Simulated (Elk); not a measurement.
## Run report: PtTe$_{2}$, density-of-states calculation

System: PtTe$_{2}$ (3 atoms in the cell).
Method: DFT, LDA (Perdew-Wang), all-electron APW+lo, core hole, Dirac cores, scalar-relativistic bands, no spin polarisation (Elk 11.2.3 (patched build)).

The structure derives from an entry of the Crystallography Open Database. It belongs to a series of runs on one base structure; here: hole of 0.25 electron in 4f7/2 of atom 3 (Pt).

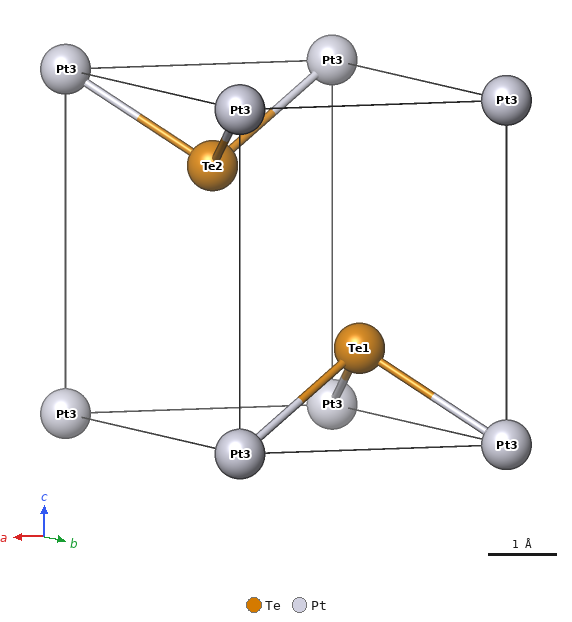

**Figure 1.** The structure as given in the input (ball-and-stick view of the cell of the calculation, seen at an oblique angle; atoms are numbered from 1 in the order of the input).

**Input (elk.in)**
```
tasks
  0
  10

xctype
  3

rgkmax
  7.0

gmaxvr
  12.0

lmaxapw
  8

lmaxo
  6

lmaxi
  3

nrmtscf
  1.5

nempty
  10

epspot
  1e-06

epsengy
  1e-05

maxscl
  120

lradstp
  4

swidth
  0.003

sppath
  './'

avec
  7.57780175975 0.00000000000 0.00000000000
  -3.78890087987 6.56256882883 0.00000000000
  0.00000000000 0.00000000000 9.82846557418

atoms
  2
  'Te.in'
  2
  0.333333333000 0.666666667000 0.250000000000   0.000 0.000 0.000
  0.666666667000 0.333333333000 0.750000000000   0.000 0.000 0.000
  'Pt_h1.in'
  1
  0.000000000000 0.000000000000 0.000000000000   0.000 0.000 0.000

ngridk
  7 7 5

wplot
  150 100 1
  -0.45 0.75
```

Command:
```bash
OMP_NUM_THREADS=1 elk
```

**Standard output**
```
┌─────────────────────────────────┐
│ Elk code version 11.2.3 started │
└─────────────────────────────────┘

┌──────────────────┐
│ Current task : 0 │
└──────────────────┘

Warning(gndstate): core states of species 1 leak from the muffin-tin :   0.2295617722E-02

Warning(gndstate): core states of species 2 leak from the muffin-tin :   0.1175816066E-02

┌───────────────────┐
│ Current task : 10 │
└───────────────────┘

Info(writedos):
 Total density of states written to TDOS.OUT

 Partial density of states written to PDOS_Sss_Aaaaa.OUT
 for all species and atoms

 Spin-quantisation axis :    0.000000000       0.000000000       1.000000000

 Eigenvalues of a random matrix symmetrised with the site
 symmetries in the Yₗₘ basis written to ELMIREP.OUT for all
 species and atoms. Degenerate eigenvalues correspond to
 irreducible representations of each site symmetry group

 Interstitial density of states written to IDOS.OUT

 Fermi energy is at zero in plots

 DOS units are states/Hartree/unit cell

┌──────────────────┐
│ Elk code stopped │
└──────────────────┘
```

**INFO.OUT (set-up, first and last loops)**
```
┌─────────────────────────┐
│ Elk code version 11.2.3 │
└─────────────────────────┘

All units are atomic (Hartree, Bohr, etc.)

┌─────────────────────────────────────────────────┐
│ Ground-state run starting from atomic densities │
└─────────────────────────────────────────────────┘

Lattice vectors :
   7.577801760       0.000000000       0.000000000
  -3.788900880       6.562568829       0.000000000
   0.000000000       0.000000000       9.828465574

Reciprocal lattice vectors :
  0.8291567273      0.4787138597      -0.000000000
   0.000000000      0.9574277194       0.000000000
   0.000000000      -0.000000000      0.6392844600

Unit cell volume      :    488.7680757
Brillouin zone volume :   0.5075008491

Muffin-tin inner radius fraction :   0.1000000000E-01

Nuclei treated as point charges

Species : 1 (Te)
 parameters loaded from : Te.in
 name : tellurium
 nuclear charge    :   -52.00000000
 electronic charge :    52.00000000
 atomic mass :    232600.5708
 muffin-tin radius :    2.290000000
 number of radial points in muffin-tin :    897
 inner part over the whole radius :   0.9407138781E-02
 number on inner part of muffin-tin    :    641
 approximate nuclear radius :   0.8944870508E-04
 number of mesh points to nuclear radius :    340
 atomic positions (lattice), magnetic fields (Cartesian) :
  1 :   0.33333333 -0.33333333  0.25000000    0.00000000  0.00000000  0.00000000
  2 :  -0.33333333  0.33333333 -0.25000000    0.00000000  0.00000000  0.00000000

Species : 2 (Pt_h1)
 parameters loaded from : Pt_h1.in
 name : platinum
 nuclear charge    :   -78.00000000
 electronic charge :    78.00000000
 atomic mass :    355605.4401
 muffin-tin radius :    2.470000000
 number of radial points in muffin-tin :   1049
 inner part over the whole radius :   0.9773414922E-02
 number on inner part of muffin-tin    :    757
 approximate nuclear radius :   0.1029052813E-03
 number of mesh points to nuclear radius :    413
 atomic positions (lattice), magnetic fields (Cartesian) :
  1 :   0.00000000  0.00000000  0.00000000    0.00000000  0.00000000  0.00000000

Total number of atoms per unit cell :    3
Total muffin-tin volume :    163.7280847
 ratio of muffin-tin to unit cell volume :   0.3349811349

Spin treatment :
 spin-unpolarised

Number of Bravais lattice symmetries :   24
Number of crystal symmetries         :   12
Crystal has inversion symmetry
Real symmetric eigensolver will be used

k-point grid :      7     7     5
k-point offset :    0.000000000       0.000000000       0.000000000
k-point set is reduced with full crystal symmetry group
Total number of k-points :       32

Muffin-tin radius times maximum |G+k| :    7.000000000
 using average radius
Maximum |G+k| for APW functions       :    2.978723404
Maximum (1/2)|G+k|²                   :    4.436396560
Maximum |G| for potential and density :    12.00000000
Constant for pseudocharge density :    7
 order of it for each species :   14  14
 order of it for pair densities of each species (exact exchange by exxq0 0: 14) :    9  11
Radial integration step length :    4

G-vector grid sizes :     30    30    40
Number of G-vectors :    14287

Maximum angular momentum used for
 APW functions            :    8
 outer part of muffin-tin :    6
 inner part of muffin-tin :    3

Total nuclear charge    :   -182.0000000
Total core charge       :    133.7500000
Total valence charge    :    48.25000000
Total excess charge     :    0.000000000
Total electronic charge :    182.0000000

Effective Wigner radius, rₛ :   0.8622786071

Number of empty states         :     30
Total number of valence states :     55
Total number of core states    :    134

Third-order local-orbitals added for an l without core states : T
Total number of local-orbitals :     54

Exchange-correlation functional :      3     0     0
 Perdew-Wang/Ceperley-Alder, Phys. Rev. B 45, 13244 (1992)
 gradient requirement :    0
 local density approximation (LDA)

Smearing type :    3
 Fermi-Dirac
Smearing width :   0.3000000000E-02
Effective electronic temperature (K) :    947.3250744

Mixing type :    3
 Broyden mixing, J. Phys. A: Math. Gen. 17, L317 (1984)

Kohn-Sham potential initialised from atomic data

┌──────────────────────────────┐
│ Self-consistent loop started │
└──────────────────────────────┘

┌─────────────────┐
│ Loop number : 1 │
└─────────────────┘

Energies :
 Fermi                       :     0.20737544461883
 sum of occupied eigenvalues :     -19594.116279655
 electron kinetic            :      35442.833798901
 core electron kinetic       :      34944.462722962
 Coulomb                     :     -66774.696408003
 Coulomb potential           :     -54131.126939422
 nuclear-nuclear             :     -2776.0123203590
 electron-nuclear            :     -73921.025212748
 Hartree                     :      9922.3411251039
 Madelung                    :     -39709.132938292
 xc potential                :     -905.82313913362
 exchange                    :     -669.24900299285
 correlation                 :     -18.147000938104
 electron entropic           :    -0.96412887199135E-03
 total energy                :     -32019.259577161

Charges :
 core                        :    133.7500000
 valence                     :    48.25000000
 interstitial                :    7.738867892
 muffin-tins (core leakage)
  species : 1 (Te)
   atom 1                    :    49.05065784     (  0.2368106177E-02)
   atom 2                    :    49.05065784     (  0.2368106177E-02)
  species : 2 (Pt_h1)
   atom 1                    :    76.15981642     (  0.1298145544E-02)
 total in muffin-tins        :    174.2611321
 total calculated charge     :    181.9930639
 total charge                :    182.0000000
 error                       :   0.6936067929E-02

┌─────────────────┐
│ Loop number : 2 │
└─────────────────┘

Energies :
 Fermi                       :     0.20793956276376
 sum of occupied eigenvalues :     -19594.163876922
 electron kinetic            :      35442.333446125
 core electron kinetic       :      34944.106779205
 Coulomb                     :     -66775.006377759
 Coulomb potential           :     -54130.627692656
 nuclear-nuclear             :     -2776.0123203590
 electron-nuclear            :     -73922.157858483
 Hartree                     :      9923.1638010830
 Madelung                    :     -39709.692531431
 xc potential                :     -905.86963039052
 exchange                    :     -669.26581166637
 correlation                 :     -18.147462749801
 electron entropic           :    -0.96619644143151E-03
 total energy                :     -32020.087172247

Charges :
 core                        :    133.7500000
 valence                     :    48.25000000
 interstitial                :    7.728437853
 muffin-tins (core leakage)
  species : 1 (Te)
   atom 1                    :    49.04672700     (  0.2367484126E-02)
   atom 2                    :    49.04672700     (  0.2367484126E-02)
  species : 2 (Pt_h1)
   atom 1                    :    76.17810814     (  0.1294428885E-02)
 total in muffin-tins        :    174.2715621
 total calculated charge     :    181.9930665
 total charge                :    182.0000000
 error                       :   0.6933452291E-02

RMS change in Kohn-Sham potential (target) :   0.1493133466     (  0.1000000000E-05)
Absolute change in total energy (target)   :   0.8275950858     (  0.1000000000E-04)

[... loops left out ...]

┌──────────────────┐
│ Loop number : 17 │
└──────────────────┘

Energies :
 Fermi                       :     0.31734227385563
 sum of occupied eigenvalues :     -19579.336247809
 electron kinetic            :      35452.682551303
 core electron kinetic       :      34946.828638553
 Coulomb                     :     -66783.231753311
 Coulomb potential           :     -54119.268960550
 nuclear-nuclear             :     -2776.0123203590
 electron-nuclear            :     -73950.275332183
 Hartree                     :      9943.0558992301
 Madelung                    :     -39723.597273037
 xc potential                :     -912.74983856274
 exchange                    :     -669.71250876022
 correlation                 :     -18.159625713836
 electron entropic           :    -0.10638348233999E-02
 total energy                :     -32018.422400317

Charges :
 core                        :    133.7500000
 valence                     :    48.25000000
 interstitial                :    7.471516959
 muffin-tins (core leakage)
  species : 1 (Te)
   atom 1                    :    48.99393208     (  0.2295617722E-02)
   atom 2                    :    48.99393208     (  0.2295617722E-02)
  species : 2 (Pt_h1)
   atom 1                    :    76.54061889     (  0.1175816065E-02)
 total in muffin-tins        :    174.5284830
 total calculated charge     :    181.9933125
 total charge                :    182.0000000
 error                       :   0.6687545573E-02

RMS change in Kohn-Sham potential (target) :   0.7924982751E-08 (  0.1000000000E-05)
Absolute change in total energy (target)   :   0.3502824256E-05 (  0.1000000000E-04)

Convergence targets achieved

┌──────────────────┐
│ Loop number : 18 │
└──────────────────┘

Energies :
 Fermi                       :     0.31734227448482
 sum of occupied eigenvalues :     -19579.336247841
 electron kinetic            :      35452.682551204
 core electron kinetic       :      34946.828638571
 Coulomb                     :     -66783.231753340
 Coulomb potential           :     -54119.268960594
 nuclear-nuclear             :     -2776.0123203590
 electron-nuclear            :     -73950.275332199
 Hartree                     :      9943.0558992187
 Madelung                    :     -39723.597273043
 xc potential                :     -912.74983845060
 exchange                    :     -669.71250876087
 correlation                 :     -18.159625713810
 electron entropic           :    -0.10638348178406E-02
 total energy                :     -32018.422400446

Charges :
 core                        :    133.7500000
 valence                     :    48.25000000
 interstitial                :    7.471516960
 muffin-tins (core leakage)
  species : 1 (Te)
   atom 1                    :    48.99393207     (  0.2295617722E-02)
   atom 2                    :    48.99393207     (  0.2295617722E-02)
  species : 2 (Pt_h1)
   atom 1                    :    76.54061890     (  0.1175816066E-02)
 total in muffin-tins        :    174.5284830
 total calculated charge     :    181.9933125
 total charge                :    182.0000000
 error                       :   0.6687545579E-02

┌──────────────────────────────┐
│ Self-consistent loop stopped │
└──────────────────────────────┘

Warning : core states of species 1 leak from the muffin-tin :   0.2295617722E-02

Warning : core states of species 2 leak from the muffin-tin :   0.1175816066E-02

Wrote STATE.OUT
```

**File EVALCORE.OUT**
```
Species :    1 (Te), atom :    1
 n =  1, l =  0, k =  1 :   -1159.748863
 n =  2, l =  0, k =  1 :   -177.4268128
 n =  2, l =  1, k =  1 :   -166.2920313
 n =  2, l =  1, k =  2 :   -156.2184718
 n =  3, l =  0, k =  1 :   -34.91103562
 n =  3, l =  1, k =  1 :   -30.32527683
 n =  3, l =  1, k =  2 :   -28.44835973
 n =  3, l =  2, k =  2 :   -20.32834227
 n =  3, l =  2, k =  3 :   -19.93539671
 n =  4, l =  0, k =  1 :   -5.547682160
 n =  4, l =  1, k =  1 :   -3.969826659
 n =  4, l =  1, k =  2 :   -3.609786484

Species :    1 (Te), atom :    2
 n =  1, l =  0, k =  1 :   -1159.748863
 n =  2, l =  0, k =  1 :   -177.4268128
 n =  2, l =  1, k =  1 :   -166.2920313
 n =  2, l =  1, k =  2 :   -156.2184718
 n =  3, l =  0, k =  1 :   -34.91103562
 n =  3, l =  1, k =  1 :   -30.32527683
 n =  3, l =  1, k =  2 :   -28.44835973
 n =  3, l =  2, k =  2 :   -20.32834227
 n =  3, l =  2, k =  3 :   -19.93539671
 n =  4, l =  0, k =  1 :   -5.547682160
 n =  4, l =  1, k =  1 :   -3.969826659
 n =  4, l =  1, k =  2 :   -3.609786484

Species :    2 (Pt_h1), atom :    1
 n =  1, l =  0, k =  1 :   -2875.425283
 n =  2, l =  0, k =  1 :   -504.5784515
 n =  2, l =  1, k =  1 :   -483.6926762
 n =  2, l =  1, k =  2 :   -420.2130041
 n =  3, l =  0, k =  1 :   -118.3033312
 n =  3, l =  1, k =  1 :   -108.9187989
 n =  3, l =  1, k =  2 :   -94.96760410
 n =  3, l =  2, k =  2 :   -79.30575011
 n =  3, l =  2, k =  3 :   -76.29688392
 n =  4, l =  0, k =  1 :   -25.17358639
 n =  4, l =  1, k =  1 :   -21.19443716
 n =  4, l =  1, k =  2 :   -17.85698476
 n =  4, l =  2, k =  2 :   -11.33120265
 n =  4, l =  2, k =  3 :   -10.70978151
 n =  4, l =  3, k =  3 :   -2.361097826
 n =  4, l =  3, k =  4 :   -2.232871365
 n =  5, l =  0, k =  1 :   -3.382720049
```

**File LINENGY.OUT**
```
Species : 1 (Te), atom : 1
 APW functions :
  l = 0, energy derivative = 0 :   0.1500000000
  l = 1, energy derivative = 0 :   0.1500000000
  l = 2, energy derivative = 0 :   0.1500000000
  l = 3, energy derivative = 0 :   0.1500000000
  l = 4, energy derivative = 0 :   0.1500000000
  l = 5, energy derivative = 0 :   0.1500000000
  l = 6, energy derivative = 0 :   0.1500000000
  l = 7, energy derivative = 0 :   0.1500000000
  l = 8, energy derivative = 0 :   0.1500000000
 local-orbital functions :
  l.o. = 1, l = 0, energy derivative = 0 :   0.1500000000
  l.o. = 1, l = 0, energy derivative = 1 :   0.1500000000
  l.o. = 2, l = 1, energy derivative = 0 :   0.1500000000
  l.o. = 2, l = 1, energy derivative = 1 :   0.1500000000
  l.o. = 3, l = 2, energy derivative = 0 :   0.1500000000
  l.o. = 3, l = 2, energy derivative = 1 :   0.1500000000
  l.o. = 4, l = 2, energy derivative = 0 :   0.1500000000
  l.o. = 4, l = 2, energy derivative = 0 :   -1.057160567
  l.o. = 5, l = 0, energy derivative = 0 :   0.1500000000
  l.o. = 5, l = 0, energy derivative = 0 :   0.2589912761

Species : 1 (Te), atom : 2
 APW functions :
  l = 0, energy derivative = 0 :   0.1500000000
  l = 1, energy derivative = 0 :   0.1500000000
  l = 2, energy derivative = 0 :   0.1500000000
  l = 3, energy derivative = 0 :   0.1500000000
  l = 4, energy derivative = 0 :   0.1500000000
  l = 5, energy derivative = 0 :   0.1500000000
  l = 6, energy derivative = 0 :   0.1500000000
  l = 7, energy derivative = 0 :   0.1500000000
  l = 8, energy derivative = 0 :   0.1500000000
 local-orbital functions :
  l.o. = 1, l = 0, energy derivative = 0 :   0.1500000000
  l.o. = 1, l = 0, energy derivative = 1 :   0.1500000000
  l.o. = 2, l = 1, energy derivative = 0 :   0.1500000000
  l.o. = 2, l = 1, energy derivative = 1 :   0.1500000000
  l.o. = 3, l = 2, energy derivative = 0 :   0.1500000000
  l.o. = 3, l = 2, energy derivative = 1 :   0.1500000000
  l.o. = 4, l = 2, energy derivative = 0 :   0.1500000000
  l.o. = 4, l = 2, energy derivative = 0 :   -1.057160567
  l.o. = 5, l = 0, energy derivative = 0 :   0.1500000000
  l.o. = 5, l = 0, energy derivative = 0 :   0.2589912761

Species : 2 (Pt_h1), atom : 1
 APW functions :
  l = 0, energy derivative = 0 :   0.1500000000
  l = 1, energy derivative = 0 :   0.1500000000
  l = 2, energy derivative = 0 :   0.1500000000
  l = 3, energy derivative = 0 :   0.1500000000
  l = 4, energy derivative = 0 :   0.1500000000
  l = 5, energy derivative = 0 :   0.1500000000
  l = 6, energy derivative = 0 :   0.1500000000
  l = 7, energy derivative = 0 :   0.1500000000
  l = 8, energy derivative = 0 :   0.1500000000
 local-orbital functions :
  l.o. = 1, l = 0, energy derivative = 0 :   0.1500000000
  l.o. = 1, l = 0, energy derivative = 1 :   0.1500000000
  l.o. = 2, l = 1, energy derivative = 0 :   0.1500000000
  l.o. = 2, l = 1, energy derivative = 1 :   0.1500000000
  l.o. = 3, l = 2, energy derivative = 0 :   0.1500000000
  l.o. = 3, l = 2, energy derivative = 1 :   0.1500000000
  l.o. = 4, l = 3, energy derivative = 0 :   0.1500000000
  l.o. = 4, l = 3, energy derivative = 1 :   0.1500000000
  l.o. = 5, l = 1, energy derivative = 0 :   0.1500000000
  l.o. = 5, l = 1, energy derivative = 0 :   -1.683752931
  l.o. = 6, l = 2, energy derivative = 0 :   0.1500000000
  l.o. = 6, l = 2, energy derivative = 0 :   0.2293006717
```

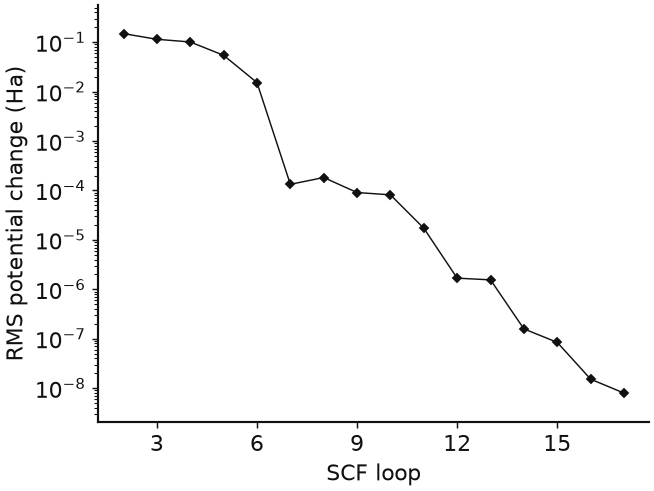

**Figure 2.** Convergence of the self-consistent field: RMS potential change against the SCF loop. The residual falls almost steadily, with no more than small rises.

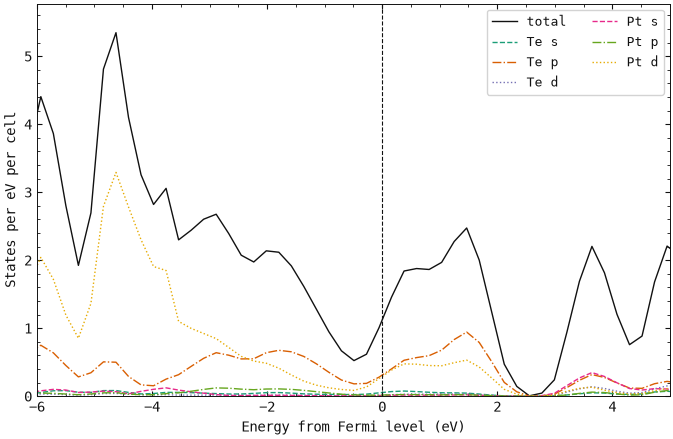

**Figure 3.** Density of states (resolved by atom and angular momentum inside the muffin-tin spheres), with energies from the Fermi level.

**Summary**

| quantity | value |
| --- | --- |
| outcome | converged |
| space group (tolerance 0.01 Å) | P-3m1 (164) |
| total energy | −32018.422400 hartree |
| Fermi energy | 0.317342 hartree |
| hardware | 1 thread of Intel Xeon (Granite Rapids), 64 GiB of memory available, shared host |
| wall time | 33 s |
| peak memory | 0.07 GiB |

**Remarks**

Warnings of the run: core states of species 1 leak from the muffin-tin; core states of species 2 leak from the muffin-tin. Spin–orbit coupling is left out, which matters for Pt.
